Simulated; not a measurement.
Geometry relaxation, with input and output: C$_{16}$H (part 3 of 3)

Continued. System: C$_{16}$H (slab, 17 atoms in the cell). Method: DFT r2SCAN, scalar-relativistic, plane waves, PAW, no spin polarisation; cutoff 500 eV, 12×4×1 k-mesh, Gaussian smearing of 0.1 eV. The structure derives from a Materials Project entry. The input holds or restrains some coordinates.

Geometry of the input (Å; fractional positions):
```
2.4558  0.0000  0.0000
0.0000  7.0404  0.0000
0.0000  0.0000  26.7982
C  0.0000  0.2500  0.3172
C  0.5000  0.7500  0.3436
C  0.5000  0.2500  0.3436
C  0.0000  0.7500  0.3701
C  0.5000  0.2500  0.3965
C  0.0000  0.7500  0.4230
C  0.0000  0.2500  0.4230
C  0.5000  0.7500  0.4495
C  0.0000  0.2500  0.4764
C  0.5000  0.7500  0.5029
C  0.5000  0.2500  0.5023
C  0.0000  0.7500  0.5288
C  0.5000  0.2500  0.5573
C  0.0000  0.7500  0.5838
C  0.0000  0.2500  0.5804
C  0.5000  0.7500  0.6068
H  0.5000  0.0833  0.5709
```

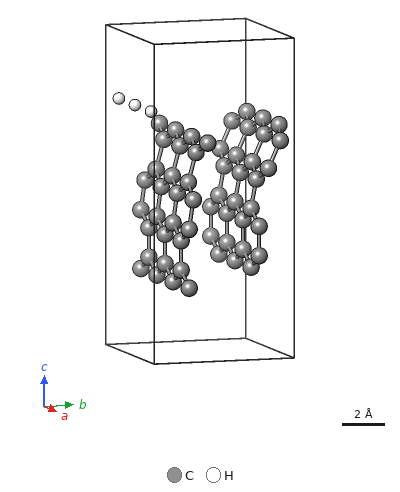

Figure 1. The geometry at step 19 of the log (ball-and-stick view of the 3 × 1 repeat of the cell, with the vacuum cut short, seen slightly off an axis).

## Trajectory as extended XYZ, continued
```
17
Lattice="2.4558 0.0000 0.0000 0.0000 7.0404 0.0000 0.0000 0.0000 26.7982" Properties=species:S:1:pos:R:3:forces:R:3 step=4 energy=-4027.53306
C     0.0000    1.7601    8.5000    0.0000  -0.0006   2.3107
C     1.2279    5.2803    9.2089    0.0000  -0.0001   1.9200
C     1.2279    1.7601    9.2089    0.0000   0.0180  -3.4655
C     0.0000    5.2803    9.9179    0.0000   0.0000  -3.0334
C     1.2279    1.7601   10.6268    0.0000   0.0276   1.4996
C     0.0000    5.2803   11.3357    0.0000  -0.0180   1.3358
C     0.0000    1.7601   11.3357    0.0000  -0.0726  -0.2639
C     1.2279    5.2803   12.0446    0.0000  -0.0444  -0.2592
C     0.0000    1.7390   12.7753    0.0000   0.0110  -0.0461
C     1.2279    5.2927   13.4751    0.0000  -0.0028   0.0192
C     1.2279    1.7282   13.4689    0.0000  -0.0196   0.2713
C     0.0000    5.3115   14.1689    0.0000  -0.0066  -0.0258
C     1.2279    1.7641   14.9759    0.0000  -0.1765  -0.5032
C     0.0000    5.4019   15.6390    0.0000   0.0297   0.1248
C     0.0000    1.9383   15.7369    0.0000   0.1462   0.3075
C     1.2279    5.4822   16.2507    0.0000   0.0306  -0.1137
H     1.2279    0.7406   15.6081    0.0000   0.0816  -0.0779
17
Lattice="2.4558 0.0000 0.0000 0.0000 7.0404 0.0000 0.0000 0.0000 26.7982" Properties=species:S:1:pos:R:3:forces:R:3 step=6 energy=-4027.56945
C     0.0000    1.7601    8.5000    0.0000   0.0070   2.3166
C     1.2279    5.2803    9.2089    0.0000   0.0020   1.9338
C     1.2279    1.7601    9.2089    0.0000   0.0019  -3.4561
C     0.0000    5.2803    9.9179    0.0000  -0.0263  -3.0437
C     1.2279    1.7601   10.6268    0.0000  -0.0168   1.4622
C     0.0000    5.2803   11.3357    0.0000  -0.1044   1.3298
C     0.0000    1.7601   11.3357    0.0000  -0.0008  -0.2782
C     1.2279    5.2803   12.0446    0.0000   0.0465  -0.2681
C     0.0000    1.7718   12.7728    0.0000   0.0029   0.0368
C     1.2279    5.3524   13.4728    0.0000   0.0012   0.0153
C     1.2279    1.7835   13.4697    0.0000   0.0033  -0.0120
C     0.0000    5.4230   14.1628    0.0000  -0.0001  -0.0054
C     1.2279    1.8907   14.9572    0.0000   0.1207   0.1015
C     0.0000    5.6750   15.6133    0.0000  -0.0065   0.0612
C     0.0000    2.1263   15.7203    0.0000   0.0585  -0.1398
C     1.2279    5.8465   16.2036    0.0000   0.0886  -0.0822
H     1.2279    0.9012   15.6334    0.0000  -0.1778   0.0285
17
Lattice="2.4558 0.0000 0.0000 0.0000 7.0404 0.0000 0.0000 0.0000 26.7982" Properties=species:S:1:pos:R:3:forces:R:3 step=9 energy=-4027.73991
C     0.0000    1.7601    8.5000    0.0000   0.0236   2.2342
C     1.2279    5.2803    9.2089    0.0000  -0.0180   1.9409
C     1.2279    1.7601    9.2089    0.0000  -0.0205  -3.3379
C     0.0000    5.2803    9.9179    0.0000  -0.0252  -3.0744
C     1.2279    1.7601   10.6268    0.0000  -0.0925   1.3966
C     0.0000    5.2803   11.3357    0.0000  -0.1934   1.3247
C     0.0000    1.7601   11.3357    0.0000   0.1244  -0.0927
C     1.2279    5.2803   12.0446    0.0000   0.0657  -0.3456
C     0.0000    1.8255   12.7734    0.0000  -0.0224  -0.0758
C     1.2279    5.4120   13.4663    0.0000  -0.0114  -0.0590
C     1.2279    1.8739   13.4719    0.0000   0.0565   0.0500
C     0.0000    5.5481   14.1472    0.0000  -0.0889   0.2048
C     1.2279    2.0505   14.9456    0.0000   0.8363  -0.0848
C     0.0000    6.0547   15.5252    0.0000  -0.5173  -0.7137
C     0.0000    2.3379   15.6750    0.0000  -0.0282  -0.4457
C     1.2279    6.4026   16.0527    0.0000   0.9728   0.3030
H     1.2279    1.0416   15.6681    0.0000  -1.0574   0.7729
17
Lattice="2.4558 0.0000 0.0000 0.0000 7.0404 0.0000 0.0000 0.0000 26.7982" Properties=species:S:1:pos:R:3:forces:R:3 step=11 energy=-4028.67613
C     0.0000    1.7601    8.5000    0.0000  -0.0081   2.0922
C     1.2279    5.2803    9.2089    0.0000  -0.0154   2.0470
C     1.2279    1.7601    9.2089    0.0000  -0.0252  -3.2059
C     0.0000    5.2803    9.9179    0.0000   0.0105  -3.1098
C     1.2279    1.7601   10.6268    0.0000  -0.0937   1.4245
C     0.0000    5.2803   11.3357    0.0000  -0.1620   1.1306
C     0.0000    1.7601   11.3357    0.0000   0.1178   0.1659
C     1.2279    5.2803   12.0446    0.0000  -0.1562  -0.3330
C     0.0000    1.8451   12.7770    0.0000  -0.0186  -0.0040
C     1.2279    5.3809   13.4608    0.0000  -0.1019  -0.2412
C     1.2279    1.9196   13.4812    0.0000   0.0192  -0.1628
C     0.0000    5.5334   14.1438    0.0000   0.0321   0.4529
C     1.2279    2.1765   14.9321    0.0000   2.3147  -0.2063
C     0.0000    6.2351   15.4091    0.0000  -0.3985  -0.7386
C     0.0000    2.5106   15.6038    0.0000   0.0131  -1.2034
C     1.2279    6.7451   15.8708    0.0000   2.2647  -0.1153
H     1.2279    1.0970   15.8028    0.0000  -3.7918   2.0098
17
Lattice="2.4558 0.0000 0.0000 0.0000 7.0404 0.0000 0.0000 0.0000 26.7982" Properties=species:S:1:pos:R:3:forces:R:3 step=14 energy=-4030.98783
C     0.0000    1.7601    8.5000    0.0000   0.0227   2.1070
C     1.2279    5.2803    9.2089    0.0000   0.0044   2.0900
C     1.2279    1.7601    9.2089    0.0000  -0.0597  -3.2157
C     0.0000    5.2803    9.9179    0.0000  -0.0242  -3.1527
C     1.2279    1.7601   10.6268    0.0000  -0.2009   1.3576
C     0.0000    5.2803   11.3357    0.0000  -0.2207   1.1209
C     0.0000    1.7601   11.3357    0.0000   0.1020  -0.1740
C     1.2279    5.2803   12.0446    0.0000  -0.2673  -0.5754
C     0.0000    1.8974   12.7636    0.0000   0.1087   0.0528
C     1.2279    5.4071   13.4530    0.0000   0.0551  -0.1629
C     1.2279    2.0416   13.4499    0.0000   0.3248  -0.3566
C     0.0000    5.5961   14.1264    0.0000  -0.2909  -0.8719
C     1.2279    2.5242   14.8325    0.0000   0.2614   0.1837
C     0.0000    6.3849   15.2902    0.0000   0.5214   0.6179
C     0.0000    2.7459   15.4483    0.0000   0.0821  -0.3224
C     1.2279    6.8984   15.7361    0.0000   1.2160   0.6038
H     1.2279    0.8716   16.2008    0.0000  -1.6358   0.6981
17
Lattice="2.4558 0.0000 0.0000 0.0000 7.0404 0.0000 0.0000 0.0000 26.7982" Properties=species:S:1:pos:R:3:forces:R:3 step=17 energy=-4031.58649
C     0.0000    1.7601    8.5000    0.0000   0.0301   2.1138
C     1.2279    5.2803    9.2089    0.0000   0.0000   2.0843
C     1.2279    1.7601    9.2089    0.0000  -0.1074  -3.2225
C     0.0000    5.2803    9.9179    0.0000  -0.0930  -3.1596
C     1.2279    1.7601   10.6268    0.0000  -0.3071   1.3301
C     0.0000    5.2803   11.3357    0.0000  -0.3746   1.1667
C     0.0000    1.7601   11.3357    0.0000   0.4473  -0.2839
C     1.2279    5.2803   12.0446    0.0000   0.2978  -0.4906
C     0.0000    1.9695   12.7540    0.0000   0.0815  -0.0382
C     1.2279    5.5219   13.4443    0.0000   0.0829  -0.0616
C     1.2279    2.1389   13.4260    0.0000   0.0001   0.1106
C     0.0000    5.7379   14.1055    0.0000   0.4085   0.4063
C     1.2279    2.5617   14.8392    0.0000  -0.0214  -0.2097
C     0.0000    6.4470   15.3647    0.0000  -0.0274  -0.0558
C     0.0000    2.7525   15.4373    0.0000   0.0672   0.1546
C     1.2279    6.8655   15.9089    0.0000   0.0939   0.1966
H     1.2279    0.5750   16.7078    0.0000  -0.5782  -0.0404
17
Lattice="2.4558 0.0000 0.0000 0.0000 7.0404 0.0000 0.0000 0.0000 26.7982" Properties=species:S:1:pos:R:3:forces:R:3 step=19 energy=-4031.72484
C     0.0000    1.7601    8.5000    0.0000   0.0264   2.1323
C     1.2279    5.2803    9.2089    0.0000  -0.0004   2.0900
C     1.2279    1.7601    9.2089    0.0000  -0.1079  -3.2496
C     0.0000    5.2803    9.9179    0.0000  -0.1087  -3.1679
C     1.2279    1.7601   10.6268    0.0000  -0.2952   1.3583
C     0.0000    5.2803   11.3357    0.0000  -0.3888   1.2131
C     0.0000    1.7601   11.3357    0.0000   0.4940  -0.2043
C     1.2279    5.2803   12.0446    0.0000   0.5396  -0.2762
C     0.0000    1.9669   12.7568    0.0000  -0.0003  -0.0421
C     1.2279    5.5434   13.4473    0.0000   0.0030  -0.0829
C     1.2279    2.1213   13.4336    0.0000   0.0025   0.0842
C     0.0000    5.7485   14.1163    0.0000   0.1591   0.1773
C     1.2279    2.5094   14.8572    0.0000   0.0165  -0.1137
C     0.0000    6.3452   15.4282    0.0000  -0.0232   0.0042
C     0.0000    2.6952   15.4600    0.0000  -0.0449   0.0543
C     1.2279    6.6872   16.0212    0.0000  -0.0561  -0.0292
H     1.2279    0.2478   16.9255    0.0000  -0.2154   0.0525
17
Lattice="2.4558 0.0000 0.0000 0.0000 7.0404 0.0000 0.0000 0.0000 26.7982" Properties=species:S:1:pos:R:3:forces:R:3 step=22 energy=-4031.83193
C     0.0000    1.7601    8.5000    0.0000   0.0213   2.1536
C     1.2279    5.2803    9.2089    0.0000   0.0011   2.0825
C     1.2279    1.7601    9.2089    0.0000  -0.0919  -3.2763
C     0.0000    5.2803    9.9179    0.0000  -0.1031  -3.1577
C     1.2279    1.7601   10.6268    0.0000  -0.2466   1.3661
C     0.0000    5.2803   11.3357    0.0000  -0.3384   1.2356
C     0.0000    1.7601   11.3357    0.0000   0.4299  -0.2267
C     1.2279    5.2803   12.0446    0.0000   0.5779  -0.2288
C     0.0000    1.9332   12.7599    0.0000  -0.0021   0.0251
C     1.2279    5.5139   13.4535    0.0000  -0.0111   0.0352
C     1.2279    2.0592   13.4442    0.0000  -0.0156  -0.0303
C     0.0000    5.6824   14.1365    0.0000  -0.0049   0.0254
C     1.2279    2.3707   14.8826    0.0000  -0.0013   0.0440
C     0.0000    6.1163   15.5091    0.0000  -0.0447   0.0035
C     0.0000    2.5148   15.4996    0.0000  -0.0405  -0.0369
C     1.2279    6.3534   16.1487    0.0000  -0.0171   0.0900
H     1.2279   -0.2838   17.1587    0.0000  -0.1126  -0.1041
17
Lattice="2.4558 0.0000 0.0000 0.0000 7.0404 0.0000 0.0000 0.0000 26.7982" Properties=species:S:1:pos:R:3:forces:R:3 step=24 energy=-4031.88479
C     0.0000    1.7601    8.5000    0.0000   0.0160   2.1602
C     1.2279    5.2803    9.2089    0.0000   0.0023   2.0723
C     1.2279    1.7601    9.2089    0.0000  -0.0682  -3.2876
C     0.0000    5.2803    9.9179    0.0000  -0.0782  -3.1453
C     1.2279    1.7601   10.6268    0.0000  -0.1833   1.3784
C     0.0000    5.2803   11.3357    0.0000  -0.2517   1.2523
C     0.0000    1.7601   11.3357    0.0000   0.3206  -0.2347
C     1.2279    5.2803   12.0446    0.0000   0.4265  -0.2164
C     0.0000    1.8892   12.7641    0.0000  -0.0029   0.0054
C     1.2279    5.4544   13.4618    0.0000  -0.0139   0.0210
C     1.2279    1.9831   13.4530    0.0000  -0.0027  -0.0044
C     0.0000    5.5809   14.1536    0.0000   0.0046   0.0322
C     1.2279    2.2166   14.9069    0.0000  -0.0015  -0.0077
C     0.0000    5.9073   15.5554    0.0000  -0.0457   0.0053
C     0.0000    2.3248   15.5298    0.0000  -0.0301  -0.0130
C     1.2279    6.0841   16.2136    0.0000  -0.0338   0.0601
H     1.2279   -0.6594   17.2584    0.0000  -0.0581  -0.0781
17
Lattice="2.4558 0.0000 0.0000 0.0000 7.0404 0.0000 0.0000 0.0000 26.7982" Properties=species:S:1:pos:R:3:forces:R:3 step=27 energy=-4031.93441
C     0.0000    1.7601    8.5000    0.0000   0.0079   2.1678
C     1.2279    5.2803    9.2089    0.0000   0.0009   2.0614
C     1.2279    1.7601    9.2089    0.0000  -0.0350  -3.2991
C     0.0000    5.2803    9.9179    0.0000  -0.0381  -3.1317
C     1.2279    1.7601   10.6268    0.0000  -0.0942   1.3861
C     0.0000    5.2803   11.3357    0.0000  -0.1193   1.2721
C     0.0000    1.7601   11.3357    0.0000   0.1704  -0.2626
C     1.2279    5.2803   12.0446    0.0000   0.2179  -0.1802
C     0.0000    1.8263   12.7674    0.0000  -0.0008   0.0087
C     1.2279    5.3635   13.4704    0.0000  -0.0044   0.0274
C     1.2279    1.8738   13.4606    0.0000  -0.0123   0.0193
C     0.0000    5.4231   14.1718    0.0000  -0.0570   0.0669
C     1.2279    1.9875   14.9290    0.0000  -0.0039  -0.0277
C     0.0000    5.5684   15.6052    0.0000   0.0390  -0.0301
C     0.0000    2.0394   15.5593    0.0000  -0.0152  -0.0186
C     1.2279    5.6535   16.2817    0.0000  -0.0104  -0.0776
H     1.2279   -1.2360   17.3541    0.0000  -0.0454   0.0181
17
Lattice="2.4558 0.0000 0.0000 0.0000 7.0404 0.0000 0.0000 0.0000 26.7982" Properties=species:S:1:pos:R:3:forces:R:3 step=29 energy=-4031.94794
C     0.0000    1.7601    8.5000    0.0000   0.0016   2.1715
C     1.2279    5.2803    9.2089    0.0000   0.0007   2.0579
C     1.2279    1.7601    9.2089    0.0000  -0.0064  -3.3043
C     0.0000    5.2803    9.9179    0.0000  -0.0101  -3.1269
C     1.2279    1.7601   10.6268    0.0000  -0.0177   1.3883
C     0.0000    5.2803   11.3357    0.0000  -0.0311   1.2793
C     0.0000    1.7601   11.3357    0.0000   0.0236  -0.2747
C     1.2279    5.2803   12.0446    0.0000   0.0589  -0.1540
C     0.0000    1.7726   12.7684    0.0000   0.0037   0.0070
C     1.2279    5.3021   13.4731    0.0000  -0.0044   0.0232
C     1.2279    1.7829   13.4631    0.0000   0.0102   0.0078
C     0.0000    5.3174   14.1774    0.0000  -0.0165   0.0443
C     1.2279    1.8125   14.9347    0.0000   0.0055   0.0013
C     0.0000    5.3537   15.6175    0.0000   0.0088  -0.0058
C     0.0000    1.8277   15.5677    0.0000  -0.0119  -0.0314
C     1.2279    5.3747   16.2993    0.0000  -0.0029  -0.0133
H     1.2279   -1.6291   17.3840    0.0000  -0.0122  -0.0699
17
Lattice="2.4558 0.0000 0.0000 0.0000 7.0404 0.0000 0.0000 0.0000 26.7982" Properties=species:S:1:pos:R:3:forces:R:3 step=32 energy=-4031.94914
C     0.0000    1.7601    8.5000    0.0000  -0.0003   2.1708
C     1.2279    5.2803    9.2089    0.0000   0.0001   2.0578
C     1.2279    1.7601    9.2089    0.0000   0.0014  -3.3025
C     0.0000    5.2803    9.9179    0.0000   0.0000  -3.1270
C     1.2279    1.7601   10.6268    0.0000   0.0040   1.3845
C     0.0000    5.2803   11.3357    0.0000   0.0003   1.2767
C     0.0000    1.7601   11.3357    0.0000  -0.0086  -0.2858
C     1.2279    5.2803   12.0446    0.0000   0.0011  -0.1675
C     0.0000    1.7574   12.7681    0.0000  -0.0014   0.0013
C     1.2279    5.2802   13.4729    0.0000  -0.0014  -0.0010
C     1.2279    1.7556   13.4625    0.0000   0.0073   0.0041
C     0.0000    5.2799   14.1768    0.0000   0.0005   0.0023
C     1.2279    1.7529   14.9338    0.0000   0.0007   0.0073
C     0.0000    5.2780   15.6153    0.0000  -0.0048   0.0099
C     0.0000    1.7520   15.5665    0.0000  -0.0006  -0.0150
C     1.2279    5.2762   16.2962    0.0000  -0.0015  -0.0080
H     1.2279   -1.7679   17.3797    0.0000   0.0033  -0.0077
```

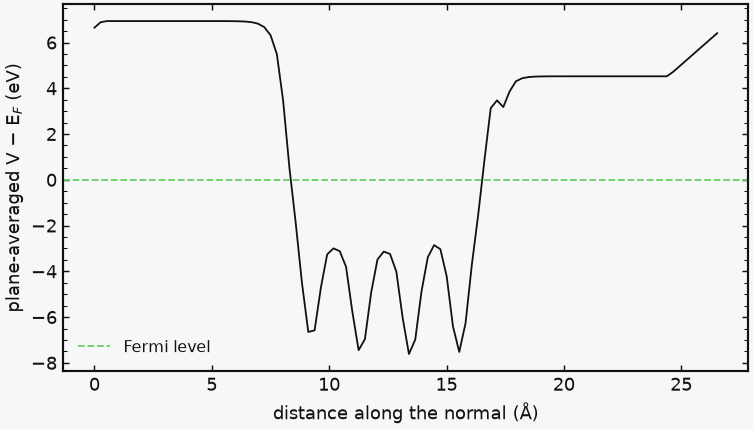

Figure 2. Plane average of the electrostatic potential energy of an electron across the cell, from the Fermi level. The vacuum level lies 4.52 eV above the Fermi level on the upper side and 6.94 eV on the lower.

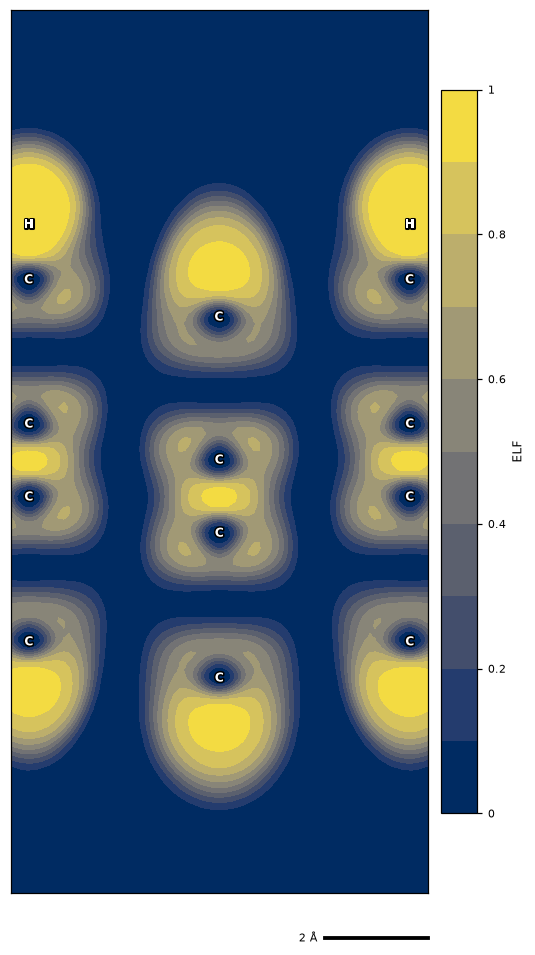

Figure 3. ELF on the (11̄0) plane of the calculation cell, a cut from vacuum to vacuum. Atoms in the plane: C and H. The fields are those of the smooth PAW valence density.

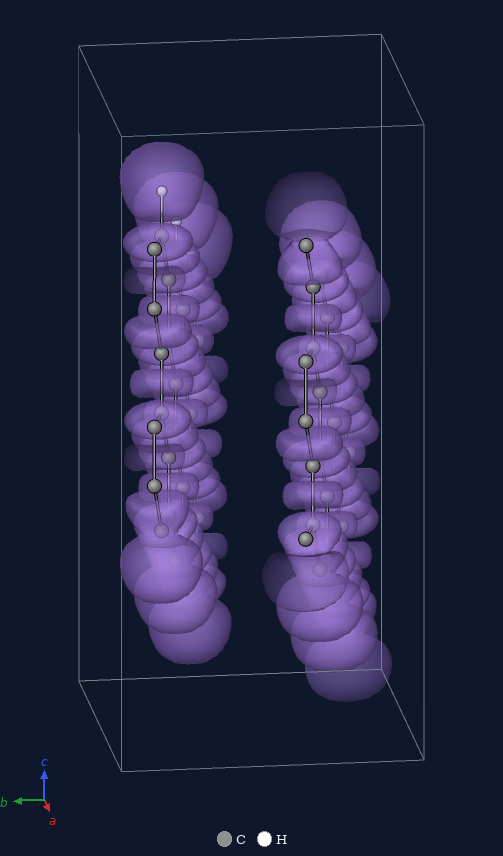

Figure 4. Isosurface of the electron localisation function at 0.75 (purple), seen at an oblique angle. Core shells and regions of very low density are left out. Sticks mark near contacts. Values along some short contacts: C–C (1.38 Å): the ELF peaks at about 0.95 between the atoms, which marks a shared electron pair.

Run time: the r2SCAN relaxation behind this (17 atoms in its input) took 34 min of wall time on 2 threads of Intel Xeon Platinum 8259CL (Skylake/Cascade Lake), with a peak memory of 1.9 GiB. The command was `dft run input.yaml --threads 2 --pin off --max-ram 5120MiB --backend cpu --events-out ev --progress --plain --runs-dir out`. The host was shared, so the time is rough. The program was a development build.
